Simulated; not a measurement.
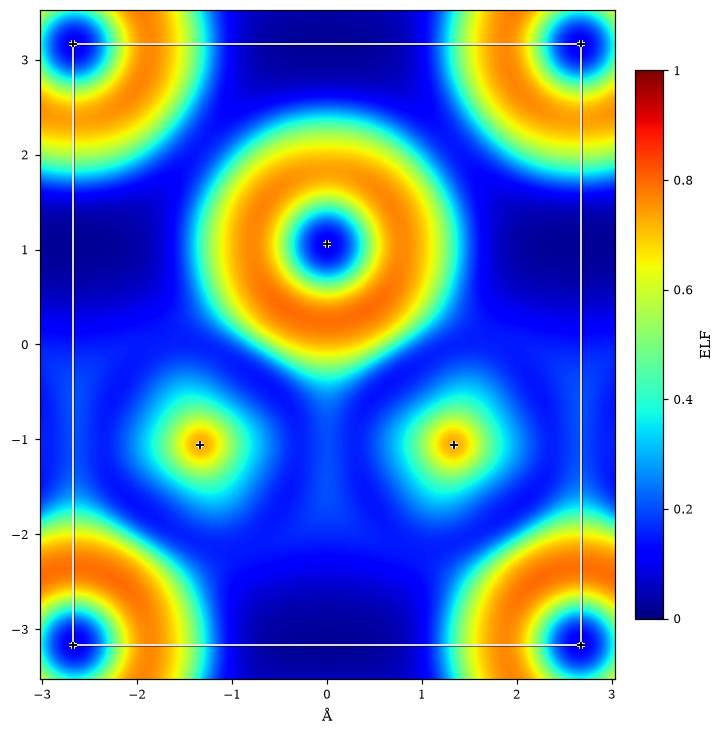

The ELF on a plane through atoms (crosses mark nuclei in the plane).

All numbers below come from Kohn-Sham DFT of a periodic cell, PBE, built-in PAW.

Candidates:
A. LaSi$_{3}$Rh, a = 4.27 Å, b = 4.27 Å, c = 9.87 Å, α = 90.00°, β = 90.00°, γ = 90.00°. Space group I4mm; a cell that goes back to a database of computed crystals (as listed there, or changed since), not necessarily the ambient phase.
B. LaP, a = 6.03 Å, b = 6.03 Å, c = 6.03 Å, α = 90.00°, β = 90.00°, γ = 90.00°. Space group Fm-3m.
C. NiSe, a = 3.66 Å, b = 3.66 Å, c = 5.36 Å, α = 90.00°, β = 90.00°, γ = 120.00°. Space group P6₃/mmc; the program warned that a starting moment wasn't kept; spin-polarised, but the moments vanished.

Q: Which candidate gave the map?

A: Candidate C: NiSe on the (110) plane of the conventional cell, which holds Se and Ni. Ni–Se (2.50 Å): the ELF is about 0.45 at the midpoint.

Run times: 3 timed runs behind this (PBE single point; inputs of 2 to 5 atoms) needed 1.1 to 61 s of wall time each, on 2 threads of Arm Neoverse V1 or Intel Xeon Platinum 8259CL (Skylake/Cascade Lake). The hosts were shared, so the times are rough. The program was a development build.
